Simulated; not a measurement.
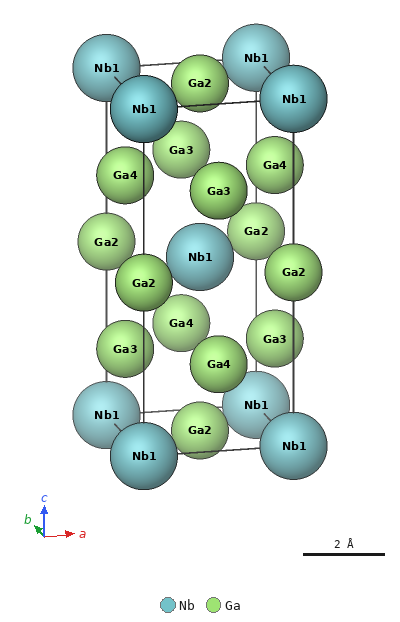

The starting structure (spheres-only view of the cell 2 times as large as that of the calculation, set on its symmetry axes, seen slightly off an axis; atoms are numbered from 1 in the order of the input). An atom can appear more than once, as a periodic image.

NbGa3: geometry relaxation (part 1 of 2)

The run: geometry relaxation of NbGa3 (I4/mmm, 4 atoms in the cell). Method and program: DFT PBEsol, scalar-relativistic, plane waves, PAW, no spin polarisation.

The structure was made by swapping elements on the sites of another compound; it need not be a known phase. It belongs to a series of runs on one base structure; here: Zr -> Nb on all its sites, cell and atoms relaxed. Figures and captions count atoms from 1; the log counts them from 0 in places.

### Input
```yaml
crystal:
  lattice:
    - [-1.9043408179, 1.9043408179, 4.4567283668]
    - [1.9043408179, -1.9043408179, 4.4567283668]
    - [1.9043408179, 1.9043408179, -4.4567283668]
  atoms:
    - { symbol: Nb, position: [0.0, 0.0, 0.0] }
    - { symbol: Ga, position: [0.5, 0.5, 0.0] }
    - { symbol: Ga, position: [0.75, 0.25, 0.5] }
    - { symbol: Ga, position: [0.25, 0.75, 0.5] }
basis:
  ecutwfc: 420
kpoints:
  mp_grid: { grid: [16, 16, 16] }
hamiltonian:
  xc: pbesol
scf:
  occupations: { method: gaussian, width: 0.1 }
output:
  forces: true
  stress: true
  eigenvalues: true
  write_density: true
  write_potential: true
  elf: true
  volumetric_format: npy
relax:
  adjacent_minimum: "off"
  f_tol: 0.01
  max_steps: 60
  cell: { stress_tol: 0.1 }
```

Run on 1 thread of Intel Xeon (Sapphire Rapids), 16 GiB of memory available, shared host.

Launched with:
```bash
dft run input.yaml --threads 1 --pin off --max-ram 2560MiB --backend cpu --events-out ev --progress --plain --runs-dir out
```

### Log
```
Engine: dft, x86_64-unknown-linux-gnu
Pseudopotentials: kind: paw
Pseudopotential: Nb, paw, valence charge 13, recommended cutoff 420 eV (normal), Nb.paw
Pseudopotential: Ga, paw, valence charge 13, recommended cutoff 420 eV (normal), Ga.paw
Functional definition: PBEsol
  exchange = pbesol_x
  correlation = pbesol_c
Crystal: 4 atoms, lattice volume = 64.650 Å³
Basis set: ecut = 420 eV, 1267 PW (Γ), exchange–correlation on 72×72×72 points (8 copies of the dense FFT grid, shifted against one another)
Bands: 32, of which v1, the nominal top of the filled ones, is band 26 counted from 1 (25 counted from 0)
Symmetry: 16 space group operations
Space group: I4/mmm (ITA 139), of the structure as read, at distance tolerance 4.0e-5 Å
k-points: 349 of 4096
Non-local potential: Nb, projectors of the file, l = 0: 3, l = 1: 2, l = 2: 2, l = 3: 1
Non-local potential: Ga, projectors of the file, l = 0: 2, l = 1: 2, l = 2: 3, l = 3: 1
PAW form: soft (Blöchl's): semilocal exchange-correlation on the pseudo side does not see the compensation charge
PAW frozen core: Nb, regenerated for the run's functional, and the local potential with it (the file was generated under x = pbe(κ = 0.804, μ = 0.2195149727645171), c = pbe(β = 0.06672455060314922))
PAW frozen core: Ga, regenerated for the run's functional, and the local potential with it (the file was generated under x = pbe(κ = 0.804, μ = 0.2195149727645171), c = pbe(β = 0.06672455060314922))
PAW one-centre angular grid: Nb, 590 points (default); XC on 64 Gauss nodes
PAW one-centre angular grid: Ga, 590 points (default); XC on 64 Gauss nodes
Initial density: superposition of atomic densities (neutral atoms: chi_scale 0, normalization atom), corrected by the library's trained network
Initial wavefunctions: pseudopotential atomic-orbital guess
Functional: x = pbesol(κ = 0.804, μ = 0.12345679012345678), c = pbesol(β = 0.046)
SCF iter   1: F=—  HF=-15726.465222 eV  |F-HF|=—  |Δ(HF+E_count)|=         —  Δρ=3.98e-3  dr2=1.13e-2  ethr=1.77e-3  ⟨swp⟩=5.8  Hψ=50305  notcnv=0
preconditioner: auto → Kerker (q_TF=auto, 2.631 Å⁻¹)  [metal: Δε(μ)=0.005 eV  Ē_g=16.572 eV  σ=0.100 eV  W_gap=0.03  n_scr=14 (ndim 8)  ℏωp=32.7 eV  f_vac=0.000  D(μ)=0.72/eV (n_scr^D=2)]
SCF iter   2: F=—  HF=-15726.462449 eV  |F-HF|=—  |Δ(HF+E_count)|=   2.77e-3  Δρ=1.70e-3  dr2=1.37e-3  ethr=2.18e-5  ⟨swp⟩=2.0  Hψ=19397  notcnv=0
SCF iter   3: F=—  HF=-15726.462230 eV  |F-HF|=—  |Δ(HF+E_count)|=   2.18e-4  Δρ=1.08e-3  dr2=7.32e-4  ethr=2.64e-6  ⟨swp⟩=2.0  Hψ=15911  notcnv=0
SCF iter   4: F=—  HF=-15726.462088 eV  |F-HF|=—  |Δ(HF+E_count)|=   1.42e-4  Δρ=1.88e-4  dr2=3.97e-5  ethr=1.41e-6  ⟨swp⟩=2.2  Hψ=14373  notcnv=0
SCF iter   5: F=—  HF=-15726.462081 eV  |F-HF|=—  |Δ(HF+E_count)|=   7.09e-6  Δρ=7.54e-5  dr2=5.65e-6  ethr=7.63e-8  ⟨swp⟩=2.6  Hψ=18282  notcnv=0
SCF iter   6: F=—  HF=-15726.462080 eV  |F-HF|=—  |Δ(HF+E_count)|=   1.33e-6  Δρ=1.41e-5  dr2=2.17e-7  ethr=1.09e-8  ⟨swp⟩=2.7  Hψ=18648  notcnv=0
SCF iter   7: F=—  HF=-15726.462080 eV  |F-HF|=—  |Δ(HF+E_count)|=   2.11e-8  Δρ=9.45e-6  dr2=3.72e-8  ethr=1.92e-10  ⟨swp⟩=11.4  Hψ=80567  notcnv=0
SCF iter   8: F=-15726.462080 eV  HF=-15726.462080 eV  |F-HF|=2.26e-8  |Δ(HF+E_count)|=   3.32e-8  Δρ=5.01e-6  dr2=1.38e-8  ethr=7.15e-11  ⟨swp⟩=7.4  Hψ=65129  notcnv=0
SCF 1 converged in 8 iterations: F = -15726.462080 eV  dr2 = 1.38e-8
  greatest PAW one-centre occupation: 0.997 electrons in one spin orbital (limit 2), on the Nb atom at site 0 (counted from 0), in its partial waves of l = 0
relax step   1: F+E_penalty+E_count = -15726.46207978 eV  Δ(F+E_penalty+E_count) = +0.000e0 eV  max|allowed force component| = 2.602e-17 eV/Å  Δτ_max = 0.0000 Å  P = -5.492 GPa  Ω = 64.650 Å³  (8 SCF iters, dr2 threshold 1.00e-7 eV, accepted)
Crystal: 4 atoms, lattice volume = 59.856 Å³
Basis set: ecut = 420 eV, 1179 PW (Γ), exchange–correlation on 72×72×72 points (8 copies of the dense FFT grid, shifted against one another)
Initial density: handed on by an earlier stage of this run
Initial wavefunctions: those handed on with the density
iter 1 solved again at ethr=3.24e-5 eV; its pass at ethr=3.10e-3 eV (dr2=1.68e-2 eV) is discarded
SCF iter   1: F=—  HF=-15726.491624 eV  |F-HF|=—  |Δ(HF+E_count)|=         —  Δρ=4.77e-3  dr2=1.78e-2  ethr=3.24e-5  ⟨swp⟩=2.0  Hψ=68227  notcnv=0
preconditioner: auto → Kerker (q_TF=auto, 2.665 Å⁻¹)  [metal: Δε(μ)=0.002 eV  Ē_g=16.934 eV  σ=0.100 eV  W_gap=0.01  n_scr=14 (ndim 8)  ℏωp=33.9 eV  f_vac=0.000  D(μ)=0.62/eV (n_scr^D=0)]
SCF iter   2: F=—  HF=-15726.488286 eV  |F-HF|=—  |Δ(HF+E_count)|=   3.34e-3  Δρ=2.64e-3  dr2=5.34e-3  ethr=3.24e-5  ⟨swp⟩=2.2  Hψ=18832  notcnv=0
SCF iter   3: F=—  HF=-15726.486754 eV  |F-HF|=—  |Δ(HF+E_count)|=   1.53e-3  Δρ=1.19e-3  dr2=1.12e-3  ethr=1.03e-5  ⟨swp⟩=2.0  Hψ=16773  notcnv=0
SCF iter   4: F=—  HF=-15726.486272 eV  |F-HF|=—  |Δ(HF+E_count)|=   4.82e-4  Δρ=4.18e-4  dr2=8.10e-5  ethr=2.16e-6  ⟨swp⟩=2.0  Hψ=18849  notcnv=0
SCF iter   5: F=—  HF=-15726.486274 eV  |F-HF|=—  |Δ(HF+E_count)|=   2.11e-6  Δρ=1.21e-4  dr2=9.17e-6  ethr=1.56e-7  ⟨swp⟩=2.0  Hψ=18855  notcnv=0
SCF iter   6: F=—  HF=-15726.486272 eV  |F-HF|=—  |Δ(HF+E_count)|=   2.58e-6  Δρ=3.13e-5  dr2=4.67e-7  ethr=1.76e-8  ⟨swp⟩=2.0  Hψ=18613  notcnv=0
SCF iter   7: F=—  HF=-15726.486272 eV  |F-HF|=—  |Δ(HF+E_count)|=   4.18e-8  Δρ=1.79e-5  dr2=2.47e-7  ethr=7.69e-10  ⟨swp⟩=11.2  Hψ=106442  notcnv=0
SCF iter   8: F=-15726.486272 eV  HF=-15726.486272 eV  |F-HF|=6.09e-8  |Δ(HF+E_count)|=   1.51e-7  Δρ=6.68e-6  dr2=4.58e-8  ethr=4.76e-10  ⟨swp⟩=9.2  Hψ=81362  notcnv=0
SCF 2 converged in 8 iterations: F = -15726.486272 eV  dr2 = 4.58e-8
relax step   2: F+E_penalty+E_count = -15726.48627168 eV  Δ(F+E_penalty+E_count) = -2.419e-2 eV  max|allowed force component| = 4.163e-17 eV/Å  Δτ_max = 0.0000 Å  P = +4.542 GPa  Ω = 59.856 Å³  energy of the carried Pulay correction = +1.492e-3 eV  (8 SCF iters, dr2 threshold 4.00e-7 eV, accepted)
Crystal: 4 atoms, lattice volume = 61.977 Å³
Basis set: ecut = 420 eV, 1219 PW (Γ), exchange–correlation on 72×72×72 points (8 copies of the dense FFT grid, shifted against one another)
iter 1 solved again at ethr=9.15e-6 eV; its pass at ethr=3.10e-3 eV (dr2=4.76e-3 eV) is discarded
SCF iter   1: F=—  HF=-15726.522954 eV  |F-HF|=—  |Δ(HF+E_count)|=         —  Δρ=2.38e-3  dr2=4.80e-3  ethr=9.15e-6  ⟨swp⟩=1.4  Hψ=62416  notcnv=0
preconditioner: auto → Kerker (q_TF=auto, 2.650 Å⁻¹)  [metal: Δε(μ)=0.009 eV  Ē_g=16.870 eV  σ=0.100 eV  W_gap=0.05  n_scr=14 (ndim 8)  ℏωp=33.4 eV  f_vac=0.000  D(μ)=0.71/eV (n_scr^D=0)]
SCF iter   2: F=—  HF=-15726.522031 eV  |F-HF|=—  |Δ(HF+E_count)|=   9.23e-4  Δρ=1.36e-3  dr2=1.66e-3  ethr=9.15e-6  ⟨swp⟩=1.2  Hψ=12265  notcnv=0
SCF iter   3: F=—  HF=-15726.521569 eV  |F-HF|=—  |Δ(HF+E_count)|=   4.63e-4  Δρ=5.46e-4  dr2=2.62e-4  ethr=3.19e-6  ⟨swp⟩=2.0  Hψ=18349  notcnv=0
SCF iter   4: F=—  HF=-15726.521432 eV  |F-HF|=—  |Δ(HF+E_count)|=   1.36e-4  Δρ=2.27e-4  dr2=2.72e-5  ethr=5.04e-7  ⟨swp⟩=2.0  Hψ=18838  notcnv=0
SCF iter   5: F=—  HF=-15726.521430 eV  |F-HF|=—  |Δ(HF+E_count)|=   2.50e-6  Δρ=5.56e-5  dr2=2.97e-6  ethr=5.23e-8  ⟨swp⟩=2.0  Hψ=18478  notcnv=0
SCF iter   6: F=-15726.521428 eV  HF=-15726.521428 eV  |F-HF|=8.37e-8  |Δ(HF+E_count)|=   1.19e-6  Δρ=1.39e-5  dr2=1.74e-7  ethr=7.69e-10  ⟨swp⟩=7.2  Hψ=81937  notcnv=0
SCF 3 converged in 6 iterations: F = -15726.521428 eV  dr2 = 1.74e-7
relax step   3: F+E_penalty+E_count = -15726.52142840 eV  Δ(F+E_penalty+E_count) = -3.516e-2 eV  max|allowed force component| = 4.684e-17 eV/Å  Δτ_max = 0.0000 Å  P = -0.449 GPa  Ω = 61.977 Å³  energy of the carried Pulay correction = +8.139e-4 eV  (6 SCF iters, dr2 threshold 4.00e-7 eV, accepted)
Crystal: 4 atoms, lattice volume = 61.784 Å³
Basis set: ecut = 420 eV, 1203 PW (Γ), exchange–correlation on 72×72×72 points (8 copies of the dense FFT grid, shifted against one another)
iter 1 solved again at ethr=5.26e-8 eV; its pass at ethr=3.10e-3 eV (dr2=2.73e-5 eV) is discarded
SCF iter   1: F=—  HF=-15726.521876 eV  |F-HF|=—  |Δ(HF+E_count)|=         —  Δρ=2.05e-4  dr2=3.41e-5  ethr=5.26e-8  ⟨swp⟩=3.6  Hψ=60057  notcnv=0
preconditioner: auto → Kerker (q_TF=auto, 2.651 Å⁻¹)  [metal: Δε(μ)=0.017 eV  Ē_g=16.847 eV  σ=0.100 eV  W_gap=0.10  n_scr=14 (ndim 8)  ℏωp=33.4 eV  f_vac=0.000  D(μ)=0.67/eV (n_scr^D=0)]
SCF iter   2: F=—  HF=-15726.521869 eV  |F-HF|=—  |Δ(HF+E_count)|=   7.18e-6  Δρ=1.14e-4  dr2=1.03e-5  ethr=5.26e-8  ⟨swp⟩=2.4  Hψ=18931  notcnv=0
SCF iter   3: F=—  HF=-15726.521866 eV  |F-HF|=—  |Δ(HF+E_count)|=   2.85e-6  Δρ=5.05e-5  dr2=2.12e-6  ethr=1.97e-8  ⟨swp⟩=2.1  Hψ=17114  notcnv=0
SCF iter   4: F=-15726.521865 eV  HF=-15726.521865 eV  |F-HF|=8.00e-8  |Δ(HF+E_count)|=   9.22e-7  Δρ=1.77e-5  dr2=1.45e-7  ethr=7.69e-10  ⟨swp⟩=6.9  Hψ=81306  notcnv=0
SCF 4 converged in 4 iterations: F = -15726.521865 eV  dr2 = 1.45e-7
relax step   4: F+E_penalty+E_count = -15726.52186479 eV  Δ(F+E_penalty+E_count) = -4.364e-4 eV  max|allowed force component| = 8.674e-18 eV/Å  Δτ_max = 0.0000 Å  P = -0.035 GPa  Ω = 61.784 Å³  energy of the carried Pulay correction = +8.745e-4 eV  (4 SCF iters, dr2 threshold 4.00e-7 eV, accepted)
Initial wavefunctions: pseudopotential atomic-orbital guess (no wavefunctions were taken with the density)
iter 1 solved again at ethr=4.24e-9 eV; its pass at ethr=3.10e-3 eV (dr2=2.20e-6 eV) is discarded
SCF iter   1: F=—  HF=-15726.520988 eV  |F-HF|=—  |Δ(HF+E_count)|=         —  Δρ=5.50e-5  dr2=5.88e-7  ethr=4.24e-9  ⟨swp⟩=3.2  Hψ=81319  notcnv=0
preconditioner: auto → Kerker (q_TF=auto, 2.651 Å⁻¹)  [metal: Δε(μ)=0.017 eV  Ē_g=16.850 eV  σ=0.100 eV  W_gap=0.09  n_scr=14 (ndim 8)  ℏωp=33.4 eV  f_vac=0.000  D(μ)=0.68/eV (n_scr^D=0)]
SCF iter   2: F=—  HF=-15726.520987 eV  |F-HF|=—  |Δ(HF+E_count)|=   1.04e-6  Δρ=5.82e-5  dr2=1.07e-6  ethr=1.13e-9  ⟨swp⟩=2.0  Hψ=18842  notcnv=0
SCF iter   3: F=—  HF=-15726.520987 eV  |F-HF|=—  |Δ(HF+E_count)|=   8.36e-8  Δρ=2.42e-5  dr2=2.01e-7  ethr=1.13e-9  ⟨swp⟩=2.1  Hψ=17167  notcnv=0
SCF iter   4: F=—  HF=-15726.520987 eV  |F-HF|=—  |Δ(HF+E_count)|=   1.22e-7  Δρ=3.24e-6  dr2=6.42e-9  ethr=3.86e-10  ⟨swp⟩=2.0  Hψ=17255  notcnv=0
SCF iter   5: F=—  HF=-15726.520987 eV  |F-HF|=—  |Δ(HF+E_count)|=   7.14e-9  Δρ=1.08e-6  dr2=9.52e-10  ethr=1.23e-11  ⟨swp⟩=2.0  Hψ=18823  notcnv=0
SCF iter   6: F=-15726.520987 eV  HF=-15726.520987 eV  |F-HF|=1.15e-10  |Δ(HF+E_count)|=  1.62e-10  Δρ=3.09e-7  dr2=9.90e-11  ethr=1.00e-12  ⟨swp⟩=4.2  Hψ=59556  notcnv=0
SCF 5 converged in 6 iterations: F = -15726.520987 eV  dr2 = 9.90e-11
relax step   5: F+E_penalty+E_count = -15726.52098680 eV  Δ(F+E_penalty+E_count) = +8.780e-4 eV  max|allowed force component| = 6.939e-18 eV/Å  Δτ_max = 0.0000 Å  P = -0.035 GPa  Ω = 61.784 Å³  stress off target by 5.49e-2 GPa  SCF on the basis re-selected at this cell (its energy is not comparable with the rows above)  (6 SCF iters)
```

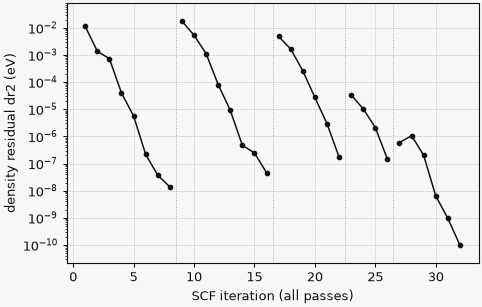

Convergence of the self-consistent field: density residual dr2 against the SCF iteration. The dotted lines part the SCF passes of the relaxation: geometry steps, rejected trials and re-solves on a re-selected basis. The 5 passes take 4 to 8 iterations each, 32 in all.

Timing: the PBEsol cell relaxation behind this (4 atoms in its input) took 2.6 min on one thread of Intel Xeon Platinum 8488C (Sapphire Rapids). The machine was shared with other jobs. The program was a development build.
